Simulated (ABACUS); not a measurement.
**Electronic-structure run, with input and output: CsSnI3 (part 2 of 2)**

Continued. System: CsSnI3 (Pm-3m, 5 atoms in the cell). Method: Kohn-Sham DFT of a periodic cell, PBEsol, unnamed-code NC PBE, no spin polarisation (ABACUS 3.10.1); cutoff 993.22 eV, 4×4×4 k-mesh, fermi-dirac of 0.05 eV. The structure derives from an entry of the Crystallography Open Database.

Geometry of the input (Å; fractional positions):
```
6.2057  0.0000  0.0000
0.0000  6.2057  0.0000
0.0000  0.0000  6.2057
Cs 0.0000  0.0000  0.0000
I  0.5000  0.5000  0.0000
I  0.5000  0.0000  0.5000
I  0.0000  0.5000  0.5000
Sn 0.5000  0.5000  0.5000
```

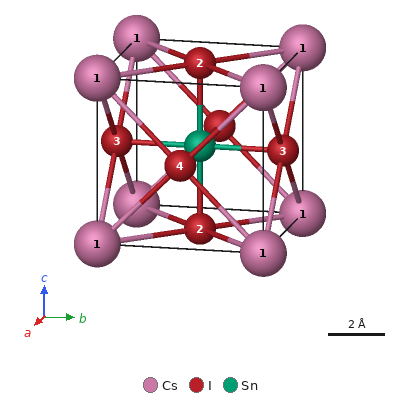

**Figure 1.** The input geometry (ball-and-stick view of the cell of the calculation, seen slightly off an axis; atoms are numbered from 1 in the order of the input). An atom can appear more than once, as a periodic image.

**The program's output, continued**
```
----------------------------------------------------------

 PW ALGORITHM --------------- ION=   1  ELEC=   3--------------------------------

 Density error is 0.00190540251267
                          Error Threshold = 2.02755651608e-05
----------------------------------------------------------
     Energy           Rydberg                 eV
----------------------------------------------------------
 E_KohnSham     -286.1725887613      -3893.5778185649
 E_Harris       -286.0688916878      -3892.1669474984
 E_Fermi        0.3124609144         4.2512488380
----------------------------------------------------------

 PW ALGORITHM --------------- ION=   1  ELEC=   4--------------------------------

 Density error is 0.000103945189687
                          Error Threshold = 4.33046025607e-06
----------------------------------------------------------
     Energy           Rydberg                 eV
----------------------------------------------------------
 E_KohnSham     -286.1728393273      -3893.5812276904
 E_Harris       -286.1458180613      -3893.2135845055
 E_Fermi        0.3169624945         4.3124959774
----------------------------------------------------------

 PW ALGORITHM --------------- ION=   1  ELEC=   5--------------------------------

 Density error is 2.45359155865e-06
                          Error Threshold = 2.3623906747e-07
----------------------------------------------------------
     Energy           Rydberg                 eV
----------------------------------------------------------
 E_KohnSham     -286.1728725937      -3893.5816803017
 E_Harris       -286.1666944407      -3893.4976222181
 E_Fermi        0.3180489145         4.3272774800
----------------------------------------------------------

 PW ALGORITHM --------------- ION=   1  ELEC=   6--------------------------------

 Density error is 2.3377608757e-07
                          Error Threshold = 5.57634445148e-09
----------------------------------------------------------
     Energy           Rydberg                 eV
----------------------------------------------------------
 E_KohnSham     -286.1728742264      -3893.5817025164
 E_Harris       -286.1706717109      -3893.5517357559
 E_Fermi        0.3181760839         4.3290077083
----------------------------------------------------------

 PW ALGORITHM --------------- ION=   1  ELEC=   7--------------------------------

 Density error is 4.74579569064e-09
                          Error Threshold = 5.31309289932e-10
----------------------------------------------------------
     Energy           Rydberg                 eV
----------------------------------------------------------
 E_KohnSham     -286.1728743103      -3893.5817036578
 E_KS(sigma->0) -286.1728135290      -3893.5808766865
 E_Harris       -286.1733118477      -3893.5876566598
 E_band         -20.1317832502       -273.9069631039
 E_one_elec     -120.4682566141      -1639.0547180774
 E_Hartree      77.3365267430        1052.2174272335
 E_xc           -85.0335989232       -1156.9414668018
 E_Ewald        -158.0074239535      -2149.8012920696
 E_entropy(-TS) -0.0001215625        -0.0016539426
 E_descf        0.0000000000         0.0000000000
 E_exx          0.0000000000         0.0000000000
 E_Fermi        0.3182257891         4.3296839829
----------------------------------------------------------

 charge density convergence is achieved
 final etot is -3893.5817037 eV
 EFERMI = 4.3296839829 eV
The vacuum level is 7.0278835294 eV

 STATE ENERGY(eV) AND OCCUPATIONS    NSPIN == 1
 1/10 kpoint (Cartesian) = 0.0000 0.0000 0.0000 (4284 pws)
       1       -17.9475      0.0312500
       2       -17.7720      0.0312500
       3       -17.7720      0.0312500
       4       -17.7510      0.0312500
       5       -17.7510      0.0312500
       6       -17.7510      0.0312500
       7       -9.02967      0.0312500
       8       -8.28477      0.0312500
       9       -8.28477      0.0312500
      10       -4.77977      0.0312500
      11       -4.77977      0.0312500
      12       -4.77977      0.0312500
      13       -2.05257      0.0312500
      14      -0.520499      0.0312500
      15      -0.520499      0.0312500
      16      -0.520499      0.0312500
      17        1.91148      0.0312500
      18        1.91148      0.0312500
      19        1.91148      0.0312500
      20        2.07573      0.0312500
      21        2.07573      0.0312500
      22        2.07573      0.0312500
      23        6.29192    2.82536e-19
      24        7.24458    1.50103e-27
      25        7.24458    1.50103e-27
      26        7.56668    2.39119e-30
      27        7.56668    2.39119e-30
      28        7.56668    2.39119e-30
      29        8.90313    5.89344e-42
      30        8.90313    5.89344e-42
      31        8.90313    5.89344e-42
      32        9.96418    3.58314e-51
      33        9.96418    3.58314e-51

 2/10 kpoint (Cartesian) = 0.040286 0.0000 0.0000 (4263 pws)
       1       -17.9473       0.187500
       2       -17.7720       0.187500
       3       -17.7712       0.187500
       4       -17.7511       0.187500
       5       -17.7511       0.187500
       6       -17.7510       0.187500
       7       -8.95039       0.187500
       8       -8.38062       0.187500
       9       -8.28316       0.187500
      10       -4.77606       0.187500
      11       -4.77606       0.187500
      12       -4.76947       0.187500
      13       -2.61413       0.187500
      14      -0.465870       0.187500
      15      -0.465870       0.187500
      16       0.505889       0.187500
      17        1.79800       0.187500
      18        1.79800       0.187500
      19        1.82273       0.187500
      20        1.99759       0.187500
      21        1.99759       0.187500
      22        2.06779       0.187500
      23        6.89344    1.01036e-23
      24        7.07581    2.63304e-25
      25        7.59783    7.69502e-30
      26        7.74759    3.85017e-31
      27        7.77543    2.20594e-31
      28        8.08226    4.77005e-34
      29        8.08226    4.77005e-34
      30        8.81116    2.22534e-40
      31        8.81116    2.22534e-40
      32        9.30548    1.13190e-44
      33        10.4243    2.16883e-54

 3/10 kpoint (Cartesian) = 0.080571 0.0000 0.0000 (4272 pws)
       1       -17.9471      0.0937500
       2       -17.7720      0.0937500
       3       -17.7704      0.0937500
       4       -17.7512      0.0937500
       5       -17.7512      0.0937500
       6       -17.7510      0.0937500
       7       -8.82741      0.0937500
       8       -8.52029      0.0937500
       9       -8.28154      0.0937500
      10       -4.77233      0.0937500
      11       -4.77233      0.0937500
      12       -4.76068      0.0937500
      13       -2.93872      0.0937500
      14      -0.405772      0.0937500
      15      -0.405772      0.0937500
      16        1.13498      0.0937500
      17        1.65860      0.0937500
      18        1.65860      0.0937500
      19        1.73999      0.0937500
      20        1.94855      0.0937500
      21        1.94855      0.0937500
      22        2.66994      0.0937500
      23        5.26791    6.64762e-10
      24        7.88222    1.30329e-32
      25        8.02531    7.45062e-34
      26        8.35724    9.75131e-37
      27        8.41557    3.03687e-37
      28        8.43369    2.11366e-37
      29        8.53391    2.84804e-38
      30        8.53391    2.84804e-38
      31        9.52884    6.49584e-47
      32        9.52884    6.49584e-47
      33        9.63359    7.99577e-48

 4/10 kpoint (Cartesian) = 0.040286 0.040286 0.0000 (4271 pws)
       1       -17.9471       0.375000
       2       -17.7716       0.375000
       3       -17.7708       0.375000
       4       -17.7512       0.375000
       5       -17.7511       0.375000
       6       -17.7511       0.375000
       7       -8.87266       0.375000
       8       -8.40735       0.375000
       9       -8.33835       0.375000
      10       -4.77768       0.375000
      11       -4.77270       0.375000
      12       -4.76701       0.375000
      13       -3.06287       0.375000
      14      -0.401541       0.375000
      15       0.260694       0.375000
      16       0.704151       0.375000
      17        1.43217       0.375000
      18        1.73958       0.375000
      19        1.85431       0.375000
      20        1.91664       0.375000
      21        2.13314       0.375000
      22        2.20556       0.375000
      23        6.84038    5.84013e-23
      24        7.00064    2.36824e-24
      25        7.35248    2.08152e-27
      26        7.87919    5.53881e-32
      27        8.01888    3.38892e-33
      28        8.09055    8.08284e-34
      29        8.33972    5.53726e-36
      30        8.67129    7.29966e-39
      31        8.88372    1.04263e-40
      32        9.72468    5.17192e-48
      33        9.97031    3.80366e-50

 5/10 kpoint (Cartesian) = 0.080571 0.040286 0.0000 (4252 pws)
       1       -17.9469       0.375000
       2       -17.7715       0.375000
       3       -17.7701       0.375000
       4       -17.7513       0.375000
       5       -17.7512       0.375000
       6       -17.7511       0.375000
       7       -8.74642       0.375000
       8       -8.52078       0.375000
       9       -8.35569       0.375000
      10       -4.77501       0.375000
      11       -4.76962       0.375000
      12       -4.76934       0.375000
      13       -3.36303       0.375000
      14      -0.329579       0.375000
      15       0.514081       0.375000
      16       0.928348       0.375000
      17        1.49589       0.375000
      18        1.62247       0.375000
      19        1.77006       0.375000
      20        1.88897       0.375000
      21        2.22565       0.375000
      22        2.83799       0.375000
      23        5.12752    4.40652e-08
      24        6.82161    8.49990e-23
      25        8.17206    1.58347e-34
      26        8.20955    7.48096e-35
      27        8.31830    8.49903e-36
      28        8.51171    1.77571e-37
      29        8.68121    5.98570e-39
      30        9.12725    7.99655e-43
      31        9.16863    3.49538e-43
      32        9.31239    1.97137e-44
      33        9.66238    1.79818e-47

 6/10 kpoint (Cartesian) = 0.080571 0.080571 0.0000 (4256 pws)
       1       -17.9467      0.0937500
       2       -17.7712      0.0937500
       3       -17.7696      0.0937500
       4       -17.7513      0.0937500
       5       -17.7512      0.0937500
       6       -17.7512      0.0937500
       7       -8.57442      0.0937500
       8       -8.52128      0.0937500
       9       -8.52128      0.0937500
      10       -4.77760      0.0937500
      11       -4.77760      0.0937500
      12       -4.76634      0.0937500
      13       -3.66425      0.0937500
      14      -0.242328      0.0937500
      15       0.759498      0.0937500
      16        1.51527      0.0937500
      17        1.51527      0.0937500
      18        1.58713      0.0937500
      19        1.58713      0.0937500
      20        1.71537      0.0937500
      21        2.51185      0.0937500
      22        3.46278      0.0937500
      23        4.94232    4.47351e-07
      24        4.94232    4.47351e-07
      25        8.17773    3.53379e-35
      26        8.36452    8.43038e-37
      27        8.53018    3.06865e-38
      28        9.05621    8.27677e-43
      29        9.34568    2.53283e-45
      30        9.34568    2.53283e-45
      31        9.35663    2.03460e-45
      32        9.35663    2.03460e-45
      33        9.36658    1.66747e-45

[... levels at 4 further k points ...]

------------------------------------------------------------------------------------------
 TOTAL-FORCE (eV/Angstrom)
------------------------------------------------------------------------------------------
                       Cs1         0.0000000000         0.0000000000         0.0000000000
                        I1         0.0000000000         0.0000000000         0.0000000000
                        I2         0.0000000000         0.0000000000         0.0000000000
                        I3         0.0000000000         0.0000000000         0.0000000000
                       Sn1         0.0000000000         0.0000000000         0.0000000000
------------------------------------------------------------------------------------------

----------------------------------------------------------------
 TOTAL-STRESS (KBAR)
----------------------------------------------------------------
        -3.4670252157         0.0000000000         0.0000000000
        -0.0000000000        -3.4670252157        -0.0000000000
        -0.0000000000         0.0000000000        -3.4670252157
----------------------------------------------------------------
 TOTAL-PRESSURE: -3.467025 KBAR

 --------------------------------------------
 !FINAL_ETOT_IS -3893.5817036578000625 eV
 --------------------------------------------
```

**Standard output**
```
ABACUS v3.10.1

               Atomic-orbital Based Ab-initio Computation at UStc

 dft_functional readin is: pbesol
 dft_functional in pseudopot file is: PBE
 Please make sure this is what you need
 dft_functional readin is: pbesol
 dft_functional in pseudopot file is: PBE
 Please make sure this is what you need
 dft_functional readin is: pbesol
 dft_functional in pseudopot file is: PBE
 Please make sure this is what you need

%%%%%%%%%%%%%%%%%%%%%%%%%%%%%%%%%%%%%%%%%%%%%%%%%%%%%%%%%%%%%%%%%%%%%%%%%%%%%%%%%%%%%%%%%%%%%%%%%%%%%%%%%
 Warning: the number of valence electrons in pseudopotential > 1 for Cs: [Xe] 6s1
 Warning: the number of valence electrons in pseudopotential > 4 for Sn: [Kr] 4d10 5s2 5p2
 Pseudopotentials with additional electrons can yield (more) accurate outcomes, but may be less efficient.
 If you're confident that your chosen pseudopotential is appropriate, you can safely ignore this warning.
%%%%%%%%%%%%%%%%%%%%%%%%%%%%%%%%%%%%%%%%%%%%%%%%%%%%%%%%%%%%%%%%%%%%%%%%%%%%%%%%%%%%%%%%%%%%%%%%%%%%%%%%%

 UNIFORM GRID DIM        : 64 * 64 * 64
 UNIFORM GRID DIM(BIG)   : 64 * 64 * 64
 ---------------------------------------------------------
 Self-consistent calculations for electrons
 ---------------------------------------------------------
 SPIN    KPOINTS         PROCESSORS  THREADS
 1       10              4           4
 ---------------------------------------------------------
 Use plane wave basis
 ---------------------------------------------------------
 ELEMENT NATOM       XC
 Cs      1
 I       3
 Sn      1
 ---------------------------------------------------------
 Initial plane wave basis and FFT box
 ---------------------------------------------------------
 -------------------------------------------
 SELF-CONSISTENT :
 -------------------------------------------
 START CHARGE      : atomic
 ITER       ETOT/eV          EDIFF/eV         DRHO
 DA1     -3.89332537e+03   0.00000000e+00   1.1144e-01
 DA2     -3.89357555e+03  -2.50186784e-01   8.9212e-03
 DA3     -3.89357782e+03  -2.26490451e-03   1.9054e-03
 DA4     -3.89358123e+03  -3.40912550e-03   1.0395e-04
 DA5     -3.89358168e+03  -4.52611271e-04   2.4536e-06
 DA6     -3.89358170e+03  -2.22147090e-05   2.3378e-07
 DA7     -3.89358170e+03  -1.14137776e-06   4.7458e-09
----------------------------------------------------------------
 TOTAL-STRESS (KBAR)
----------------------------------------------------------------
        -3.4670252157         0.0000000000         0.0000000000
        -0.0000000000        -3.4670252157        -0.0000000000
        -0.0000000000         0.0000000000        -3.4670252157
----------------------------------------------------------------
 TOTAL-PRESSURE: -3.467025 KBAR
```

**Summary**

- outcome: converged
- space group (tolerance 0.01 Å): Pm-3m (221)
- electrons treated: 44
- free energy: −3893.5817 eV
- Fermi energy: 4.330 eV
- gap on the k-point mesh: 0.23 eV
- pressure: −0.35 GPa
- largest force (length of the vector): under 0.001 eV/Å
- hardware: 4 threads of Intel Xeon @ 2.50GHz (Skylake/Cascade Lake), 64 GiB of memory available, shared host
